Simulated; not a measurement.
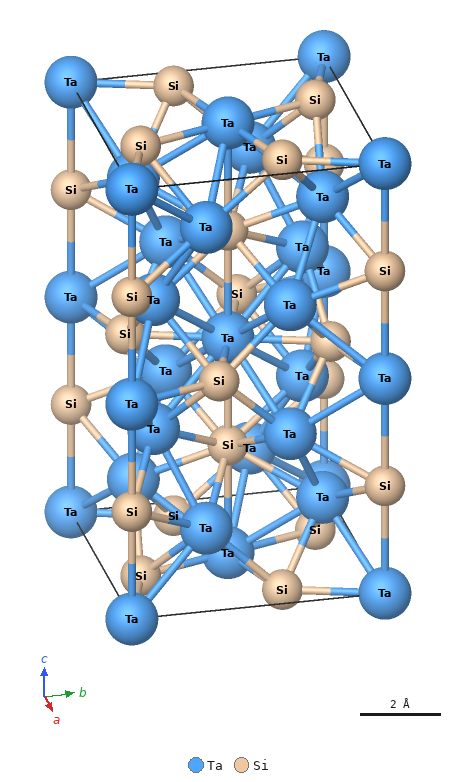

Figure 1. The input geometry (ball-and-stick view of the cell 2 times as large as that of the calculation, set on its symmetry axes, seen at an oblique angle).

## Ta₅Si₃: geometry relaxation (part 1 of 2)

The run: geometry relaxation of Ta₅Si₃ (I4/mcm, 16 atoms in the cell). Method and program: DFT PBE, scalar-relativistic, plane waves, PAW, no spin polarisation.

The structure derives from an entry of the Crystallography Open Database. It belongs to a series of runs on one base structure; here: structure reported for this formula (I4/mcm, No. 140).

Input:
```yaml
crystal:
  lattice:
    - [-3.2585, 3.2585, 5.9365]
    - [3.2585, -3.2585, 5.9365]
    - [3.2585, 3.2585, -5.9365]
  atoms:
    - { symbol: Ta, position: [0.816, 0.316, 0.832] }
    - { symbol: Ta, position: [0.316, 0.484, 0.5] }
    - { symbol: Ta, position: [0.484, 0.984, 0.168] }
    - { symbol: Ta, position: [0.984, 0.816, 0.5] }
    - { symbol: Ta, position: [0.684, 0.516, 0.5] }
    - { symbol: Ta, position: [0.184, 0.684, 0.168] }
    - { symbol: Ta, position: [0.016, 0.184, 0.5] }
    - { symbol: Ta, position: [0.516, 0.016, 0.832] }
    - { symbol: Ta, position: [0.0, 0.0, 0.0] }
    - { symbol: Ta, position: [0.5, 0.5, 0.0] }
    - { symbol: Si, position: [0.25, 0.25, 0.0] }
    - { symbol: Si, position: [0.75, 0.75, 0.0] }
    - { symbol: Si, position: [0.875, 0.375, 0.25] }
    - { symbol: Si, position: [0.375, 0.125, 0.5] }
    - { symbol: Si, position: [0.125, 0.625, 0.75] }
    - { symbol: Si, position: [0.625, 0.875, 0.5] }
basis:
  ecutwfc: 420
kpoints:
  mp_grid: { grid: [4, 4, 4] }
hamiltonian:
  xc: pbe
scf:
  occupations: { method: gaussian, width: 0.1 }
  lower_state_search: "off"
output:
  forces: true
  stress: true
  eigenvalues: true
relax:
  adjacent_minimum: "off"
  f_tol: 0.04
  max_steps: 70
  cell: { stress_tol: 0.4 }
```

Launch command:
```bash
dft run input.yaml --threads 1 --pin off --max-ram 2560MiB --backend cpu --events-out ev --progress --plain --runs-dir out
```

The program's output:
```
Engine: dft, x86_64-unknown-linux-gnu
Pseudopotentials: kind: paw
Pseudopotential: Ta, paw, valence charge 13, recommended cutoff 420 eV (normal), Ta.paw
Pseudopotential: Si, paw, valence charge 4, recommended cutoff 420 eV (normal), Si.paw
Functional definition: PBE
  parameter kappa = 0.804
  parameter beta = 0.06672455060314922
  exchange = pbe_x(kappa = kappa, mu = beta*pi^2/3)
  correlation = pbe_c(beta = beta)
Crystal: 16 atoms, lattice volume = 252.131 Å³
Basis set: ecut = 420 eV, 4955 PW (Γ), exchange–correlation on 108×108×108 points (8 copies of the dense FFT grid, shifted against one another)
Bands: 93, of which v1, the nominal top of the filled ones, is band 77 counted from 1 (76 counted from 0)
Symmetry: 16 space group operations
Space group: I4/mcm (ITA 140), of the structure as read, at distance tolerance 6.3e-5 Å
k-points: 13 of 64
Non-local potential: Ta, projectors of the file, l = 0: 3, l = 1: 2, l = 2: 2, l = 3: 1
Non-local potential: Si, projectors of the file, l = 0: 2, l = 1: 2, l = 2: 2
PAW form: soft (Blöchl's): semilocal exchange-correlation on the pseudo side does not see the compensation charge
PAW one-centre angular grid: Ta, 590 points (default); XC on 64 Gauss nodes
PAW one-centre angular grid: Si, 110 points (default); XC on 64 Gauss nodes
Initial density: superposition of atomic densities (neutral atoms: chi_scale 0, normalization atom), corrected by the library's trained network
Initial wavefunctions: pseudopotential atomic-orbital guess
Functional: x = pbe(κ = 0.804, μ = 0.2195149727645171), c = pbe(β = 0.06672455060314922)
SCF iter   1: F=—  HF=-103147.232665 eV  |F-HF|=—  |Δ(HF+E_count)|=         —  Δρ=3.59e-3  dr2=6.28e-2  ethr=1.77e-3  ⟨swp⟩=5.9  Hψ=4975  notcnv=0
preconditioner: auto → Kerker (q_TF=auto, 2.513 Å⁻¹)  [metal: Δε(μ)=0.016 eV  Ē_g=5.757 eV  σ=0.100 eV  W_gap=0.09  n_scr=60 (ndim 8)  ℏωp=20.1 eV  f_vac=0.000  D(μ)=3.55/eV (n_scr^D=14)]
SCF iter   2: F=—  HF=-103147.223731 eV  |F-HF|=—  |Δ(HF+E_count)|=   8.93e-3  Δρ=1.89e-3  dr2=1.49e-2  ethr=4.08e-5  ⟨swp⟩=1.9  Hψ=1511  notcnv=0
SCF iter   3: F=—  HF=-103147.221481 eV  |F-HF|=—  |Δ(HF+E_count)|=   2.25e-3  Δρ=5.29e-4  dr2=1.52e-3  ethr=9.70e-6  ⟨swp⟩=2.0  Hψ=1523  notcnv=0
SCF iter   4: F=—  HF=-103147.221227 eV  |F-HF|=—  |Δ(HF+E_count)|=   2.54e-4  Δρ=1.04e-4  dr2=2.50e-5  ethr=9.87e-7  ⟨swp⟩=2.0  Hψ=1547  notcnv=0
SCF iter   5: F=—  HF=-103147.220972 eV  |F-HF|=—  |Δ(HF+E_count)|=   2.55e-4  Δρ=1.79e-5  dr2=1.74e-6  ethr=1.62e-8  ⟨swp⟩=2.0  Hψ=1596  notcnv=0
SCF iter   6: F=-103147.220972 eV  HF=-103147.220972 eV  |F-HF|=3.94e-8  |Δ(HF+E_count)|=   2.57e-7  Δρ=4.86e-6  dr2=7.26e-8  ethr=6.49e-11  ⟨swp⟩=9.0  Hψ=5856  notcnv=0
SCF 1 converged in 6 iterations: F = -103147.220972 eV  dr2 = 7.26e-8
  greatest PAW one-centre occupation: 0.999 electrons in one spin orbital (limit 2), on the Ta atom at site 8 (counted from 0), in its partial waves of l = 0
relax step   1: F+E_penalty+E_count = -103147.22097158 eV  Δ(F+E_penalty+E_count) = +0.000e0 eV  max|allowed force component| = 7.441e-1 eV/Å  Δτ_max = 0.0000 Å  P = +3.763 GPa  Ω = 252.131 Å³  (6 SCF iters, dr2 threshold 1.00e-7 eV, accepted)
Crystal: 16 atoms, lattice volume = 262.231 Å³
Basis set: ecut = 420 eV, 5101 PW (Γ), exchange–correlation on 108×108×108 points (8 copies of the dense FFT grid, shifted against one another)
Initial density: handed on by an earlier stage of this run
Initial wavefunctions: those handed on with the density
iter 1 solved again at ethr=4.95e-5 eV; its pass at ethr=3.10e-3 eV (dr2=7.62e-2 eV) is discarded
SCF iter   1: F=—  HF=-103147.206889 eV  |F-HF|=—  |Δ(HF+E_count)|=         —  Δρ=3.55e-3  dr2=7.65e-2  ethr=4.95e-5  ⟨swp⟩=1.2  Hψ=6236  notcnv=0
preconditioner: auto → Kerker (q_TF=auto, 2.497 Å⁻¹)  [metal: Δε(μ)=0.088 eV  Ē_g=5.585 eV  σ=0.100 eV  W_gap=0.43  n_scr=68 (ndim 8)  ℏωp=19.7 eV  f_vac=0.000  D(μ)=2.31/eV (n_scr^D=10)]
SCF iter   2: F=—  HF=-103147.196862 eV  |F-HF|=—  |Δ(HF+E_count)|=   1.00e-2  Δρ=1.93e-3  dr2=1.75e-2  ethr=4.95e-5  ⟨swp⟩=1.8  Hψ=1279  notcnv=0
SCF iter   3: F=—  HF=-103147.193088 eV  |F-HF|=—  |Δ(HF+E_count)|=   3.77e-3  Δρ=4.92e-4  dr2=2.03e-3  ethr=1.14e-5  ⟨swp⟩=2.0  Hψ=1539  notcnv=0
SCF iter   4: F=—  HF=-103147.192781 eV  |F-HF|=—  |Δ(HF+E_count)|=   3.07e-4  Δρ=1.17e-4  dr2=4.68e-5  ethr=1.32e-6  ⟨swp⟩=2.0  Hψ=1631  notcnv=0
SCF iter   5: F=—  HF=-103147.192516 eV  |F-HF|=—  |Δ(HF+E_count)|=   2.65e-4  Δρ=1.64e-5  dr2=1.89e-6  ethr=3.04e-8  ⟨swp⟩=2.0  Hψ=1702  notcnv=0
SCF iter   6: F=-103147.192516 eV  HF=-103147.192516 eV  |F-HF|=3.25e-8  |Δ(HF+E_count)|=   2.34e-7  Δρ=3.38e-6  dr2=4.94e-8  ethr=1.04e-9  ⟨swp⟩=7.4  Hψ=4962  notcnv=0
SCF 2 converged in 6 iterations: F = -103147.192516 eV  dr2 = 4.94e-8
  greatest PAW one-centre occupation: 0.999 electrons in one spin orbital (limit 2), on the Ta atom at site 9 (counted from 0), in its partial waves of l = 0
relax step   2: F+E_penalty+E_count = -103147.19251557 eV  Δ(F+E_penalty+E_count) = +2.846e-2 eV  max|allowed force component| = 3.436e-1 eV/Å  Δτ_max = 0.0242 Å  P = -4.373 GPa  Ω = 262.231 Å³  energy of the carried Pulay correction = -3.379e-3 eV  (6 SCF iters, dr2 threshold 1.60e-6 eV, rejected (line search))
Crystal: 16 atoms, lattice volume = 256.611 Å³
Basis set: ecut = 420 eV, 4995 PW (Γ), exchange–correlation on 108×108×108 points (8 copies of the dense FFT grid, shifted against one another)
iter 1 solved again at ethr=4.95e-5 eV; its pass at ethr=3.10e-3 eV (dr2=7.62e-2 eV) is discarded
SCF iter   1: F=—  HF=-103147.364569 eV  |F-HF|=—  |Δ(HF+E_count)|=         —  Δρ=3.68e-3  dr2=7.69e-2  ethr=4.95e-5  ⟨swp⟩=1.2  Hψ=6236  notcnv=0
preconditioner: auto → Kerker (q_TF=auto, 2.506 Å⁻¹)  [metal: Δε(μ)=0.044 eV  Ē_g=5.650 eV  σ=0.100 eV  W_gap=0.24  n_scr=60 (ndim 8)  ℏωp=19.9 eV  f_vac=0.000  D(μ)=3.10/eV (n_scr^D=14)]
SCF iter   2: F=—  HF=-103147.355691 eV  |F-HF|=—  |Δ(HF+E_count)|=   8.88e-3  Δρ=1.96e-3  dr2=1.77e-2  ethr=4.95e-5  ⟨swp⟩=1.6  Hψ=1236  notcnv=0
SCF iter   3: F=—  HF=-103147.352421 eV  |F-HF|=—  |Δ(HF+E_count)|=   3.27e-3  Δρ=4.97e-4  dr2=2.02e-3  ethr=1.15e-5  ⟨swp⟩=2.0  Hψ=1491  notcnv=0
SCF iter   4: F=—  HF=-103147.352076 eV  |F-HF|=—  |Δ(HF+E_count)|=   3.45e-4  Δρ=1.34e-4  dr2=5.44e-5  ethr=1.31e-6  ⟨swp⟩=2.0  Hψ=1592  notcnv=0
SCF iter   5: F=—  HF=-103147.352079 eV  |F-HF|=—  |Δ(HF+E_count)|=   3.29e-6  Δρ=1.87e-5  dr2=1.66e-6  ethr=3.53e-8  ⟨swp⟩=2.0  Hψ=1692  notcnv=0
SCF iter   6: F=—  HF=-103147.351823 eV  |F-HF|=—  |Δ(HF+E_count)|=   2.56e-4  Δρ=3.72e-6  dr2=6.34e-8  ethr=1.08e-9  ⟨swp⟩=2.0  Hψ=1676  notcnv=0
SCF iter   7: F=-103147.351823 eV  HF=-103147.351823 eV  |F-HF|=4.51e-10  |Δ(HF+E_count)|=   9.72e-9  Δρ=4.67e-7  dr2=6.64e-10  ethr=6.65e-12  ⟨swp⟩=7.9  Hψ=5240  notcnv=0
SCF 3 converged in 7 iterations: F = -103147.351823 eV  dr2 = 6.64e-10
relax step   3: F+E_penalty+E_count = -103147.35182264 eV  Δ(F+E_penalty+E_count) = -1.309e-1 eV  max|allowed force component| = 9.129e-2 eV/Å  Δτ_max = 0.0463 Å  P = -0.278 GPa  Ω = 256.611 Å³  energy of the carried Pulay correction = -1.515e-3 eV  (7 SCF iters, accepted)
Crystal: 16 atoms, lattice volume = 256.717 Å³
iter 1 solved again at ethr=4.35e-6 eV; its pass at ethr=3.10e-3 eV (dr2=6.69e-3 eV) is discarded
SCF iter   1: F=—  HF=-103147.361690 eV  |F-HF|=—  |Δ(HF+E_count)|=         —  Δρ=1.03e-3  dr2=6.68e-3  ethr=4.35e-6  ⟨swp⟩=2.6  Hψ=5469  notcnv=0
preconditioner: auto → Kerker (q_TF=auto, 2.506 Å⁻¹)  [metal: Δε(μ)=0.043 eV  Ē_g=5.661 eV  σ=0.100 eV  W_gap=0.23  n_scr=68 (ndim 8)  ℏωp=19.9 eV  f_vac=0.000  D(μ)=3.15/eV (n_scr^D=14)]
SCF iter   2: F=—  HF=-103147.360796 eV  |F-HF|=—  |Δ(HF+E_count)|=   8.94e-4  Δρ=4.90e-4  dr2=9.74e-4  ethr=4.34e-6  ⟨swp⟩=2.0  Hψ=1384  notcnv=0
SCF iter   3: F=—  HF=-103147.360342 eV  |F-HF|=—  |Δ(HF+E_count)|=   4.54e-4  Δρ=1.85e-4  dr2=1.97e-4  ethr=6.33e-7  ⟨swp⟩=2.2  Hψ=1429  notcnv=0
SCF iter   4: F=—  HF=-103147.360293 eV  |F-HF|=—  |Δ(HF+E_count)|=   4.91e-5  Δρ=3.92e-5  dr2=5.01e-6  ethr=1.28e-7  ⟨swp⟩=2.0  Hψ=1639  notcnv=0
SCF iter   5: F=-103147.360291 eV  HF=-103147.360291 eV  |F-HF|=4.55e-7  |Δ(HF+E_count)|=   1.34e-6  Δρ=8.25e-6  dr2=5.02e-7  ethr=9.87e-10  ⟨swp⟩=7.9  Hψ=4946  notcnv=0
SCF 4 converged in 5 iterations: F = -103147.360291 eV  dr2 = 5.02e-7
relax step   4: F+E_penalty+E_count = -103147.36029091 eV  Δ(F+E_penalty+E_count) = -8.468e-3 eV  max|allowed force component| = 3.957e-2 eV/Å  Δτ_max = 0.0078 Å  P = -0.309 GPa  Ω = 256.717 Å³  energy of the carried Pulay correction = -1.551e-3 eV  (5 SCF iters, dr2 threshold 1.52e-6 eV, accepted)
Crystal: 16 atoms, lattice volume = 256.391 Å³
iter 1 solved again at ethr=1.98e-7 eV; its pass at ethr=3.10e-3 eV (dr2=3.05e-4 eV) is discarded
SCF iter   1: F=—  HF=-103147.361438 eV  |F-HF|=—  |Δ(HF+E_count)|=         —  Δρ=2.15e-4  dr2=3.11e-4  ethr=1.98e-7  ⟨swp⟩=2.2  Hψ=5256  notcnv=0
preconditioner: auto → Kerker (q_TF=auto, 2.506 Å⁻¹)  [metal: Δε(μ)=0.053 eV  Ē_g=5.664 eV  σ=0.100 eV  W_gap=0.29  n_scr=68 (ndim 8)  ℏωp=19.9 eV  f_vac=0.000  D(μ)=3.20/eV (n_scr^D=14)]
SCF iter   2: F=—  HF=-103147.361410 eV  |F-HF|=—  |Δ(HF+E_count)|=   2.79e-5  Δρ=1.24e-4  dr2=1.12e-4  ethr=1.98e-7  ⟨swp⟩=1.1  Hψ=1211  notcnv=0
SCF iter   3: F=—  HF=-103147.361384 eV  |F-HF|=—  |Δ(HF+E_count)|=   2.61e-5  Δρ=1.59e-5  dr2=2.45e-6  ethr=7.28e-8  ⟨swp⟩=2.0  Hψ=1671  notcnv=0
SCF iter   4: F=-103147.361383 eV  HF=-103147.361383 eV  |F-HF|=8.59e-8  |Δ(HF+E_count)|=   4.84e-7  Δρ=6.09e-6  dr2=1.23e-7  ethr=2.90e-10  ⟨swp⟩=7.0  Hψ=4872  notcnv=0
SCF 5 converged in 4 iterations: F = -103147.361383 eV  dr2 = 1.23e-7
relax step   5: F+E_penalty+E_count = -103147.36138329 eV  Δ(F+E_penalty+E_count) = -1.092e-3 eV  max|allowed force component| = 1.527e-2 eV/Å  Δτ_max = 0.0016 Å  P = -0.046 GPa  Ω = 256.391 Å³  energy of the carried Pulay correction = -1.442e-3 eV  (4 SCF iters, dr2 threshold 4.47e-7 eV, accepted)
Initial wavefunctions: pseudopotential atomic-orbital guess (no wavefunctions were taken with the density)
iter 1 solved again at ethr=1.88e-7 eV; its pass at ethr=3.10e-3 eV (dr2=2.90e-4 eV) is discarded
SCF iter   1: F=—  HF=-103147.362866 eV  |F-HF|=—  |Δ(HF+E_count)|=         —  Δρ=2.52e-4  dr2=3.70e-6  ethr=1.88e-7  ⟨swp⟩=3.5  Hψ=7940  notcnv=0
preconditioner: auto → Kerker (q_TF=auto, 2.506 Å⁻¹)  [metal: Δε(μ)=0.053 eV  Ē_g=5.664 eV  σ=0.100 eV  W_gap=0.29  n_scr=68 (ndim 8)  ℏωp=19.9 eV  f_vac=0.000  D(μ)=3.19/eV (n_scr^D=14)]
SCF iter   2: F=—  HF=-103147.362846 eV  |F-HF|=—  |Δ(HF+E_count)|=   1.98e-5  Δρ=1.28e-4  dr2=9.58e-7  ethr=2.40e-9  ⟨swp⟩=2.0  Hψ=1646  notcnv=0
SCF iter   3: F=-103147.362921 eV  HF=-103147.362921 eV  |F-HF|=1.38e-9  |Δ(HF+E_count)|=   7.46e-5  Δρ=1.71e-6  dr2=8.17e-9  ethr=6.65e-12  ⟨swp⟩=6.8  Hψ=5543  notcnv=0
SCF 6 converged in 3 iterations: F = -103147.362921 eV  dr2 = 8.17e-9
relax step   6: F+E_penalty+E_count = -103147.36292098 eV  Δ(F+E_penalty+E_count) = -1.538e-3 eV  max|allowed force component| = 1.528e-2 eV/Å  Δτ_max = 0.0000 Å  P = -0.038 GPa  Ω = 256.391 Å³  stress off target by 5.41e-2 GPa  SCF on the basis re-selected at this cell (its energy is not comparable with the rows above)  (3 SCF iters)
```

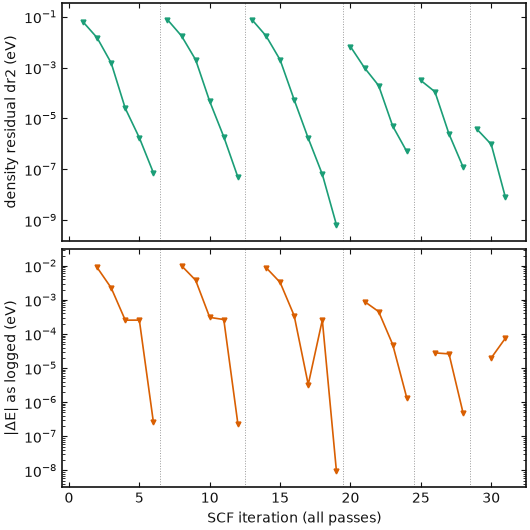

Figure 2. Convergence of the self-consistent field: density residual dr2 and size of the energy change against the SCF iteration. The dotted lines part the SCF passes of the relaxation: geometry steps, rejected trials and re-solves on a re-selected basis. The 6 passes take 3 to 7 iterations each, 31 in all.

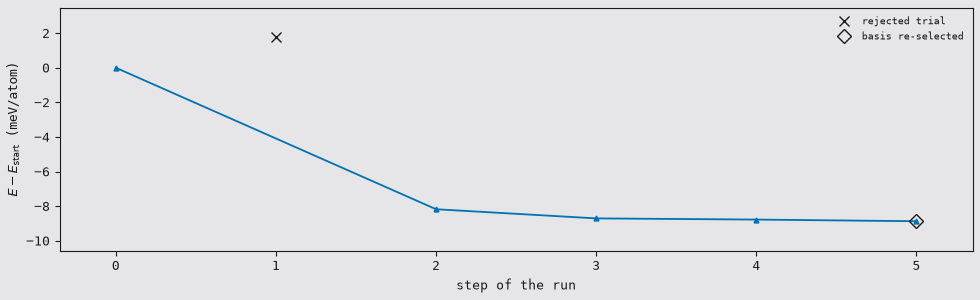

Figure 3. Progress of the relaxation, step by step (the first geometry is step 0 here and step 1 in the log).

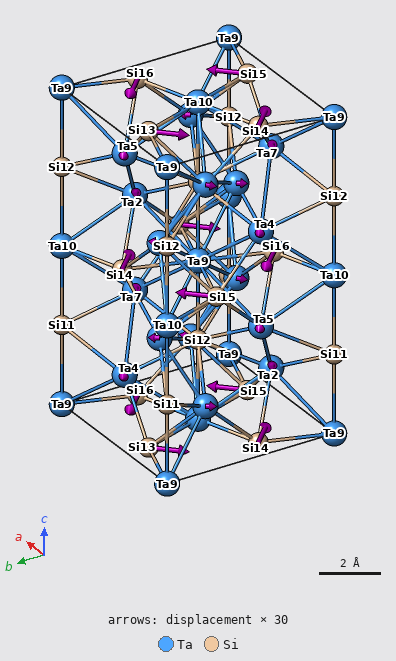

Figure 4. The starting structure with the displacements (without the part carried along by the change of the cell) as pink arrows, magnified 30 times (ball-and-stick view of the cell 2 times as large as that of the calculation, set on its symmetry axes, seen at an oblique angle). The largest moves relative to the cell, 0.047 Å, are those of Si13, Si14, Si15 and Si16. By element the largest moves are Si 0.047 Å, Ta 0.014 Å. Cell: a = b 6.517 → 6.553 Å (+0.6 %), c 11.873 → 11.942 Å (+0.6 %). Volume +1.7 %. Among the contacts that change: Si13–Si15 2.304 → 2.411 Å, Ta1–Ta6 2.835 → 2.864 Å, Ta1–Si14 2.615 → 2.644 Å, Ta1–Ta10 3.013 → 3.034 Å. The space group stays I4/mcm (No. 140). Over 4 geometry steps the energy falls by 8.8 meV per atom. The largest force component goes from 0.74 to 0.015 eV/Å. Pressure: 3.76 GPa at the start and −0.04 GPa at the end. The line search rejected the trial step at point 1 (counted from 0) and went back. A last SCF at the same geometry on a re-selected plane-wave basis shifts the energy by −0.1 meV per atom. (Atoms are counted from 1 in the order of the input.)

```
basis re-selected at this cell: Δ(F+E_penalty+E_count) = -1.538e-3 eV, ΔP = +0.008 GPa vs the last step (what re-selecting the basis moved, of the pressure what is left beyond the Pulay correction that the steps carried, after the strain that the cell walked since its last selection, with what the two solves' SCF thresholds leave and, on support functions, any second-order correction that the steps lacked; it is no measure of the basis error at this ecutwfc). This SCF's stress stands 5.41e-2 GPa from its target on what of the cell is left free (relax.cell.stress_tol is 4.00e-1 GPa) and its largest allowed force component is 1.53e-2 eV/Å (relax.f_tol is 4.00e-2 eV/Å): within both
SCF converged after 3 iterations
Free energy (F): -103147.362921 eV
Harris-Foulkes:  -103147.362921 eV  (|F-HF|=1.38e-9)
Internal energy: -103147.346974 eV  (E = F + TS)
E sigma→0 (E₀):  -103147.354947 eV
Entropy (-TS):   -0.015947 eV (-0.997 meV/atom)
Fermi energy:    17.348464 eV
--- Per-component energies (eV) ---
  E_band       = -1075.046284
  E_kinetic    = 3924.088431
  E_local      = -6453.664351  (includes V_loc(G=0)·N_el)
  E_nonlocal   = 296.967817
  E_hartree    = 2322.873662
  E_xc         = -2529.777317
  E_vxc        = -2339.776185  (∫ρ·V_xc dr)
  E_paw        = -87044.851045  (= ΣΔE_a)
  E_vpaw       = -1148.409722  (= ΣTr[D̂ρ^β])
  E_aug_tail   = 0.001530  (compensation charges beyond the density's cutoff)
  E_ewald      = -13662.985701
  E_smearing   = -0.015947  (= −TS)
  E_closure    = -0.000000  (closes the sum)
  Σ components = -103147.362921   (vs F -103147.362921, Δ=0.00e0)
```

Time and hardware: the PBE cell relaxation behind this (16 atoms in its input) took 83 s on one thread of Intel Xeon 6975P-C (Granite Rapids), with a peak memory of 0.72 GiB. The host was shared with other jobs. The program was a development build.
